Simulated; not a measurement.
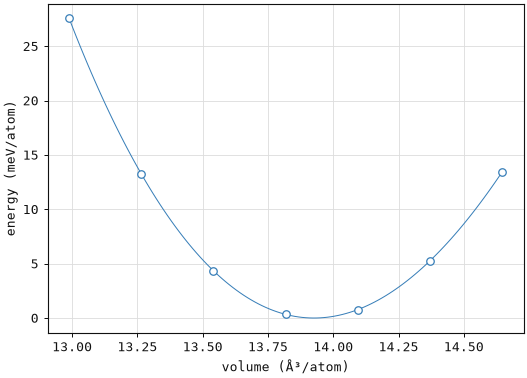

The figure shows the energy against volume.

Method: all-electron LAPW DFT, no spin polarisation; energies at scaled volumes of the given cell, shape and fractions fixed, counted from the fit's minimum, third-order Birch-Murnaghan fit. Level: PBEsol.

Q: For which of these solids was it computed?
A. C, P6_3/mmc (No. 194)
B. CO₂, Cmce (No. 64)
C. Al₂Au, Fm-3m (No. 225)

A: B, CO₂: energy from 0.33 meV/atom to 27.55 meV/atom, V0 13.93 Å³/atom, B0 125 GPa. The others give: Al₂Au, energy from 0.00 meV/atom to 26.33 meV/atom, V0 18.01 Å³/atom, B0 114 GPa; C, energy from 0.73 meV/atom to 35.12 meV/atom, V0 5.617 Å³/atom, B0 451 GPa.

For Al₂Au, limits of the calculation: spin-orbit coupling left out, heavy elements.

For C, limits of the calculation: the atomic fractions, and in a volume scan the shape, are frozen while scaling, which makes layered, chain and framework solids too stiff.

For CO₂, limits of the calculation: the atomic fractions, and in a volume scan the shape, are frozen while scaling, which makes layered, chain and framework solids too stiff.

Time and hardware: 3 timed runs behind this (PBEsol equation of state; inputs of 3 to 8 atoms) needed 35 s to 8.4 min of wall time each, on 2 to 4 threads of various Arm Neoverse and Intel Xeon processors. The hosts were shared with other jobs. The program was a development build.
